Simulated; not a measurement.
# VPt3 (Pm-3m): convergence with wavefunction cutoff

Aim: find how far wavefunction cutoff must go before the results for VPt3 settle, at LDA. This setting moves, with any that are tied to it; all else stays.

Everything below comes from runs of the program. Logs are shortened: lines on timing, memory, paths and dates and some standing lists are left out, and cuts for length are marked.

## (1) The structure

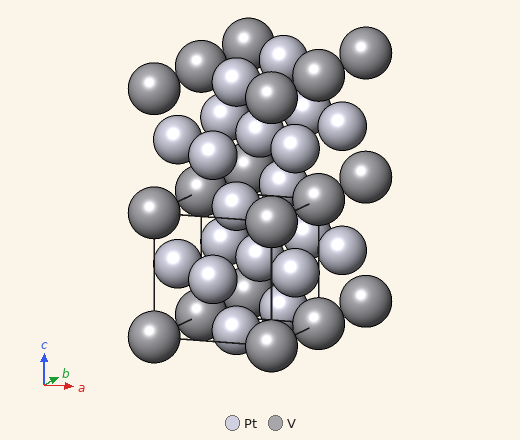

The structure, seen slightly off an axis (platinum light grey, vanadium grey).

## (2) With wavefunction cutoff 400 eV

The input, input.yaml:

```yaml
crystal:
  lattice:
    - [3.87, 0.0, 0.0]
    - [0.0, 3.87, 0.0]
    - [0.0, 0.0, 3.87]
  atoms:
    - { symbol: Pt, position: [0.5, 0.5, 0.0] }
    - { symbol: Pt, position: [0.5, 0.0, 0.5] }
    - { symbol: Pt, position: [0.0, 0.5, 0.5] }
    - { symbol: V, position: [0.0, 0.0, 0.0], spin: 2.0 }
hamiltonian:
  xc: lda
  pseudopotentials: { kind: paw, level: accurate }
magnetization:
  spin_polarized: true
kpoints:
  mp_grid: { grid: [6, 6, 6] }
scf:
  occupations: { method: gaussian, width: 0.1 }
output:
  forces: true
  stress: true
  eigenvalues: true
basis:
  ecutwfc: "400 eV"
```

Potentials or basis: built-in PAW earlier set.

Launch:

```sh
> dft run input.yaml --threads 2 --pin off --max-ram 5632MiB --backend cpu --events-out ev --progress --plain --runs-dir out
```

Output:

```text
Warning: basis.ecutwfc = 400 eV is below the records' recommended 930 eV, and the density's cutoff is lower with it unless basis.ecutrho_ratio is high enough to keep the records' density cutoff: compare with a run at a higher cutoff
Warning: RAYON_NUM_THREADS=2 ignored (pool sized by the plan → 2); use --threads N
Engine: dft, aarch64-unknown-linux-gnu
Pseudopotentials: kind: paw, level: accurate
Pseudopotential: Pt, paw, valence charge 18, recommended cutoff 900 eV (high), Pt.paw
Pseudopotential: V, paw, valence charge 13, recommended cutoff 930 eV (high), V.paw
Functional definition: SPW92
  exchange = slater_x
  correlation = pw_c
Crystal: 4 atoms, lattice volume = 57.961 Å³
Basis set: ecut = 400 eV, 1021 PW (Γ)
Bands: 42, of which v1, the nominal top of the filled ones, is band 34 counted from 1 (33 counted from 0)
Symmetry: 48 space group operations
Space group: Pm-3m (ITA 221), of the structure as read, at distance tolerance 3.9e-5 Å
Magnetic group: BNS 221.92 (UNI 1594), of the structure as read, at distance tolerance 3.9e-5 Å
k-points: 20 of 216
Non-local potential: Pt, projectors of the file, l = 0: 2, l = 1: 2, l = 2: 2, l = 3: 2
Non-local potential: V, projectors of the file, l = 0: 2, l = 1: 2, l = 2: 2, l = 3: 1
PAW form: soft (Blöchl's): semilocal exchange-correlation on the pseudo side does not see the compensation charge
PAW frozen core: Pt, regenerated for the run's functional, and the local potential with it (the file was generated under x = pbe(κ = 0.804, μ = 0.2195149727645171), c = pbe(β = 0.06672455060314922))
PAW frozen core: V, regenerated for the run's functional, and the local potential with it (the file was generated under x = pbe(κ = 0.804, μ = 0.2195149727645171), c = pbe(β = 0.06672455060314922))
PAW one-centre angular grid: Pt, 590 points (default); XC on 64 Gauss nodes
PAW one-centre angular grid: V, 590 points (default); XC on 64 Gauss nodes
Initial density: superposition of atomic densities (chi_scale 0.1, normalization cell, long waves kept (reshape's long-wave potential 0.00 eV rms))
Starting moments: Σ|m| = 2 μB on 1 of 4 sites
Initial wavefunctions: pseudopotential atomic-orbital guess
Functional: x = slater, c = lda
SCF iter   1: F=—  HF=-39679.119155 eV  |F-HF|=—  |Δ(HF+E_count)|=         —  Δρ=9.74e-2 (↑9.04e-2 ↓9.74e-2)  dr2=3.21e1  dr2_m=9.75e-2  M=1.699 μB ∫|m|=1.807 μB  β_m=0.30  ethr=3.10e-3  ⟨swp⟩=4.7  Hψ=5092  notcnv=0  defer=1
Mixer restart at iter 1: flushing history
preconditioner: auto → Kerker (q_TF=auto, 2.795 Å⁻¹)  [metal: Δε(μ)=0.001 eV  Ē_g=7.325 eV  σ=0.100 eV  W_gap=0.01  n_scr=18 (ndim 8)  ℏωp=28.9 eV  f_vac=0.000  D(μ)=4.84/eV (n_scr^D=56)]
spin=Collinear: Kerker preconditioning applied to the charge; magnetization (m = ρ↑ − ρ↓) channel mixes plain (no charge-response kernel on spin).
SCF iter   2: F=—  HF=-39675.674693 eV  |F-HF|=—  |Δ(HF+E_count)|=    3.44e0  Δρ=5.14e-2 (↑5.14e-2 ↓4.74e-2)  dr2=7.82e0  dr2_m=6.88e-2  M=1.560 μB ∫|m|=1.807 μB  β_m=0.44  ethr=3.10e-3  ⟨swp⟩=2.1  Hψ=2957  notcnv=0  defer=76
[... 8 lines left out ...]
SCF iter  11: F=-39674.033765 eV  HF=-39674.033765 eV  |F-HF|=7.86e-10  |Δ(HF+E_count)|=  2.40e-10  Δρ=5.63e-7 (↑5.63e-7 ↓3.79e-7)  dr2=8.26e-10  dr2_m=1.36e-11  M=1.242 μB ∫|m|=1.476 μB  ethr=1.06e-11  ⟨swp⟩=6.8  Hψ=5373  notcnv=0
SCF 1 converged in 11 iterations: F = -39674.033765 eV  dr2 = 8.26e-10
SCF converged after 11 iterations
Magnetization: 1.2419 μB (34.1210 up, 32.8790 down)
Absolute magnetization: 1.4799 μB (∫|ρ↑−ρ↓|, with the PAW one-centre terms)
Spin contamination: 0.0759 ħ² per cell (⟨S²⟩ above its minimum at these occupations)
Per-site moments (μB) at R_I (Å): [(-0.03195882610220887, 1.1288075878166748), (-0.031958826102208744, 1.1288075878166748), (-0.03195882610220898, 1.1288075878166748), (1.222023151801617, 1.1288075878166748)]
Free energy (F): -39674.033765 eV
Harris-Foulkes:  -39674.033765 eV  (|F-HF|=7.86e-10)
Internal energy: -39674.007158 eV  (E = F + TS)
E sigma→0 (E₀):  -39674.020462 eV
Entropy (-TS):   -0.026607 eV (-6.652 meV/atom)
Fermi energy:    22.495972 eV
--- Per-component energies (eV) ---
  E_band       = -551.494808
  E_kinetic    = 2915.767069
  E_local      = -7629.180601  (includes V_loc(G=0)·N_el)
  E_nonlocal   = 2234.783340
  E_hartree    = 1996.281100
  E_xc         = -1293.075123
  E_vxc        = -1256.515619  (∫ρ·V_xc dr)
  E_paw        = -28249.136335  (= ΣΔE_a)
  E_vpaw       = -808.909418  (= ΣTr[D̂ρ^β])
  E_aug_tail   = -0.002008  (compensation charges beyond the density's cutoff)
  E_ewald      = -9651.182873
  E_core_change = 1.738273  (= ΣΔE_core)
  E_smearing   = -0.026607  (= −TS)
  E_closure    = -0.000000  (closes the sum)
  Σ components = -39674.033765   (vs F -39674.033765, Δ=0.00e0)
--- Forces (eV/Å), atoms counted from 1 ---
  atom   1  Pt     0.00000000    -0.00000000     0.00000000
  atom   2  Pt     0.00000000    -0.00000000    -0.00000000
  atom   3  Pt     0.00000000    -0.00000000    -0.00000000
  atom   4  V     -0.00000000     0.00000000    -0.00000000
  max |Σ_I F_I| component: 7.47e-29 eV/Å
--- Stress (GPa, compression-positive) ---
       -3.994733       0.000000       0.000000
        0.000000      -3.994733       0.000000
        0.000000       0.000000      -3.994733
  P = ⅓ Tr σ = -3.9947 GPa (-39.947 kbar)
--- Band table (eV; the first three rows and the last of 40) ---
  k-point 0 ↑: bands = ["-76.7201", "-76.6802", "-76.6802", "-43.3363", "-30.9073", "-30.9073", "-30.9073", "-30.6834", "-30.6834", "-30.6834", "-30.5372", "-30.5372", "-30.5372", "-17.1538", "-17.1538", "-17.1538", "12.1328", "14.9664", "15.4856", "15.4856", "15.7419", "15.7419", "15.7419", "18.9346", "18.9346", "18.9346", "20.9812", "20.9812", "22.2537", "22.7841", "22.7841", "22.7841", "23.4474", "23.4474", "24.0498", "24.0498", "24.0498", "24.0702", "24.0702", "24.0702", "31.0320", "31.0320"]
  k-point 1 ↑: bands = ["-76.7178", "-76.6826", "-76.6802", "-43.3436", "-30.8935", "-30.8935", "-30.8837", "-30.6875", "-30.6875", "-30.6847", "-30.5631", "-30.5474", "-30.5474", "-17.2143", "-17.1801", "-17.1801", "12.5026", "15.2037", "15.6130", "15.7864", "15.8772", "15.9542", "15.9542", "18.7124", "19.0327", "19.0327", "20.6263", "21.0124", "21.3767", "21.3767", "21.8909", "22.4494", "22.7788", "23.1821", "23.1877", "23.1877", "23.2372", "24.0018", "26.0256", "26.0256", "30.5690", "31.5960"]
  k-point 2 ↑: bands = ["-76.7117", "-76.6887", "-76.6802", "-43.3468", "-30.8603", "-30.8603", "-30.8190", "-30.7009", "-30.7009", "-30.6867", "-30.6321", "-30.5679", "-30.5679", "-17.2211", "-17.2059", "-17.2059", "13.5075", "15.6688", "15.8835", "16.2151", "16.5813", "16.6351", "16.6351", "18.1855", "19.0236", "19.0236", "19.7905", "19.9624", "19.9624", "20.2458", "20.7784", "21.2712", "22.2599", "22.2599", "22.5883", "22.7834", "22.8618", "23.9910", "28.3408", "28.3408", "29.8883", "31.2776"]
  k-point 19 ↓: bands = ["-76.7099", "-76.7099", "-76.7099", "-42.1617", "-31.0386", "-30.8936", "-30.8936", "-30.8936", "-30.5771", "-30.5771", "-30.5771", "-30.5697", "-30.5697", "-16.0547", "-16.0547", "-16.0547", "15.0558", "15.0558", "15.0558", "15.4232", "18.0699", "18.0699", "18.0699", "18.9742", "18.9742", "18.9742", "19.6583", "19.6583", "21.6200", "21.8939", "21.8939", "21.8939", "22.2654", "22.2654", "22.2654", "23.8947", "23.8947", "23.8947", "24.3216", "24.3216", "28.3051", "28.3051"]
```

Run time: 3.4 s. Hardware: 2 threads of Arm Neoverse V2, shared host; peak memory 0.34 GiB.

What came out:

- Free energy: -39674.0338 eV
- Pressure: -4.0 GPa
- Band gap on the k mesh: none (metal or under the smearing width)
- Net moment: 1.24 μB per cell
- Absolute moment: 1.48 μB per cell
- Site moments: Pt -0.03; V +1.22 μB

## (3) With wavefunction cutoff 500 eV

Edit input.yaml of step 2 so:

```diff
@@ -24,2 +24,2 @@
 basis:
-  ecutwfc: "400 eV"
+  ecutwfc: "500 eV"
```

Potentials or basis: built-in PAW earlier set.

Launch:

```sh
> dft run input.yaml --threads 2 --pin off --max-ram 5632MiB --backend cpu --events-out ev --progress --plain --runs-dir out
```

Wall time 4.3 s (2 threads of Arm Neoverse V2, shared host); peak memory 0.37 GiB.

What came out:

```
Free energy            : -39678.2031 eV
Pressure               : -6.1 GPa
Band gap on the k mesh : none (metal or under the smearing width)
Net moment             : 1.26 μB per cell
Absolute moment        : 1.55 μB per cell
Site moments           : Pt -0.04; V +1.27 μB
```

## (4) With wavefunction cutoff 600 eV

Edit input.yaml of step 3 so:

```diff
@@ -24,2 +24,2 @@
 basis:
-  ecutwfc: "500 eV"
+  ecutwfc: "600 eV"
```

Launch:

```sh
> dft run input.yaml --threads 2 --pin off --max-ram 5632MiB --backend cpu --events-out ev --progress --plain --runs-dir out
```

Run time: 5 s. Hardware: 2 threads of Arm Neoverse V2, shared host; peak memory 0.4 GiB.

Results:

```yaml
Free_energy: -39678.8590 eV
Pressure: -5.8 GPa
Band_gap_on_the_k_mesh: none (metal or under the smearing width)
Net_moment: 1.26 μB per cell
Absolute_moment: 1.56 μB per cell
Site_moments: Pt -0.04; V +1.28 μB
```

## (5) With wavefunction cutoff 700 eV

Edit input.yaml of step 4 so:

```diff
@@ -24,2 +24,2 @@
 basis:
-  ecutwfc: "600 eV"
+  ecutwfc: "700 eV"
```

Launch:

```sh
> dft run input.yaml --threads 2 --pin off --max-ram 5632MiB --backend cpu --events-out ev --progress --plain --runs-dir out
```

It took 6.5 s on 2 threads of Arm Neoverse V2, shared host; peak memory 0.44 GiB.

What came out:

```yaml
Free_energy: -39678.9579 eV
Pressure: -5.8 GPa
Band_gap_on_the_k_mesh: none (metal or under the smearing width)
Net_moment: 1.26 μB per cell
Absolute_moment: 1.56 μB per cell
Site_moments: Pt -0.04; V +1.28 μB
```

## (6) With wavefunction cutoff 850 eV

Edit input.yaml of step 5 so:

```diff
@@ -24,2 +24,2 @@
 basis:
-  ecutwfc: "700 eV"
+  ecutwfc: "850 eV"
```

Potentials or basis: built-in PAW earlier set.

Launch:

```sh
> dft run input.yaml --threads 2 --pin off --max-ram 5632MiB --backend cpu --events-out ev --progress --plain --runs-dir out
```

It took 8.4 s on 2 threads of Arm Neoverse V2, shared host; peak memory 0.5 GiB.

It converged, with:

- Free energy: -39678.9735 eV
- Pressure: -5.8 GPa
- Band gap on the k mesh: none (metal or under the smearing width)
- Net moment: 1.26 μB per cell
- Absolute moment: 1.56 μB per cell
- Site moments: Pt -0.04; V +1.28 μB

## (7) With wavefunction cutoff 1000 eV

Edit input.yaml of step 6 so:

```diff
@@ -24,2 +24,2 @@
 basis:
-  ecutwfc: "850 eV"
+  ecutwfc: "1000 eV"
```

Launch:

```sh
> dft run input.yaml --threads 2 --pin off --max-ram 5632MiB --backend cpu --events-out ev --progress --plain --runs-dir out
```

Run time: 9.8 s. Hardware: 2 threads of Arm Neoverse V2, shared host; peak memory 0.55 GiB.

Results (log left out):

| Quantity | Value |
| --- | --- |
| Free energy | -39678.9767 eV |
| Pressure | -5.8 GPa |
| Band gap on the k mesh | none (metal or under the smearing width) |
| Net moment | 1.26 μB per cell |
| Absolute moment | 1.56 μB per cell |
| Site moments | Pt -0.04; V +1.28 μB |

## (8) With wavefunction cutoff 1200 eV

Edit input.yaml of step 7 so:

```diff
@@ -24,2 +24,2 @@
 basis:
-  ecutwfc: "1000 eV"
+  ecutwfc: "1200 eV"
```

Launch:

```sh
> dft run input.yaml --threads 2 --pin off --max-ram 5632MiB --backend cpu --events-out ev --progress --plain --runs-dir out
```

It took 13 s on 2 threads of Arm Neoverse V2, shared host; peak memory 0.65 GiB.

Results (log left out):

```yaml
Free_energy: -39678.9789 eV
Pressure: -5.8 GPa
Band_gap_on_the_k_mesh: none (metal or under the smearing width)
Net_moment: 1.26 μB per cell
Absolute_moment: 1.56 μB per cell
Site_moments: Pt -0.04; V +1.28 μB
```

## (9) With wavefunction cutoff 1400 eV

Edit input.yaml of step 8 so:

```diff
@@ -24,2 +24,2 @@
 basis:
-  ecutwfc: "1200 eV"
+  ecutwfc: "1400 eV"
```

Potentials or basis: built-in PAW earlier set.

Launch:

```sh
> dft run input.yaml --threads 2 --pin off --max-ram 5632MiB --backend cpu --events-out ev --progress --plain --runs-dir out
```

Wall time 15 s (2 threads of Arm Neoverse V2, shared host); peak memory 0.74 GiB.

It converged, with:

```yaml
Free_energy: -39678.9811 eV
Pressure: -5.8 GPa
Band_gap_on_the_k_mesh: none (metal or under the smearing width)
Net_moment: 1.26 μB per cell
Absolute_moment: 1.56 μB per cell
Site_moments: Pt -0.04; V +1.28 μB
```

## (10) With wavefunction cutoff 1700 eV

Edit input.yaml of step 9 so:

```diff
@@ -24,2 +24,2 @@
 basis:
-  ecutwfc: "1400 eV"
+  ecutwfc: "1700 eV"
```

Launch:

```sh
> dft run input.yaml --threads 2 --pin off --max-ram 5632MiB --backend cpu --events-out ev --progress --plain --runs-dir out
```

It took 22 s on 2 threads of Arm Neoverse V2, shared host; peak memory 0.93 GiB.

It converged, with:

```
Free energy            : -39678.9910 eV
Pressure               : -5.8 GPa
Band gap on the k mesh : none (metal or under the smearing width)
Net moment             : 1.26 μB per cell
Absolute moment        : 1.56 μB per cell
Site moments           : Pt -0.04; V +1.28 μB
```

## (11) Summary

| wavefunction cutoff | energy less the tightest run, at zero smearing (meV/atom) | pressure (GPa) | absolute moment (μB) | SCF cycles | CPU time (s) | peak memory (GiB) |
| --- | --- | --- | --- | --- | --- | --- |
| 400 eV | 1239.44 | -3.99 | 1.48 | 11 | 6.4 | 0.34 |
| 500 eV | 196.96 | -6.12 | 1.55 | 11 | 8.1 | 0.37 |
| 600 eV | 33.00 | -5.76 | 1.56 | 11 | 9.6 | 0.4 |
| 700 eV | 8.29 | -5.79 | 1.56 | 11 | 13 | 0.44 |
| 850 eV | 4.38 | -5.79 | 1.56 | 11 | 16 | 0.5 |
| 1000 eV | 3.57 | -5.80 | 1.56 | 11 | 19 | 0.55 |
| 1200 eV | 3.03 | -5.79 | 1.56 | 11 | 26 | 0.65 |
| 1400 eV | 2.48 | -5.80 | 1.56 | 11 | 29 | 0.74 |
| 1700 eV | 0.00 | -5.80 | 1.56 | 11 | 43 | 0.93 |

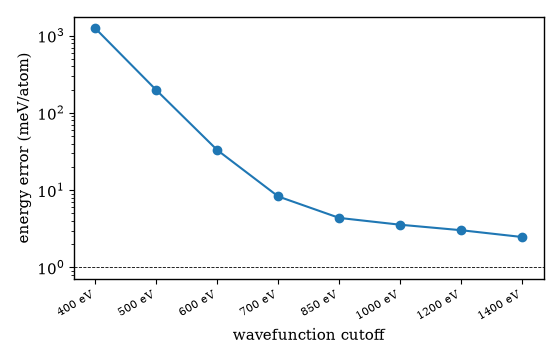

Size of the energy error against the tightest run, which is left out; errors under 0.01 meV/atom are drawn at 0.01, and the dashed line marks 1 meV/atom.

Against the tightest run, the pressure stays within 0.1 GPa from 600 eV on; the absolute moment stays within 0.02 μB from 500 eV on. Not settled before the last step: the energy (to 1 meV/atom). The tightest run that finished is the yardstick and may itself not be fully converged.

Caveats: the PAW data sets come from PBE, with cores solved anew for the run's functional, which leaves a small shift of forces and pressure.
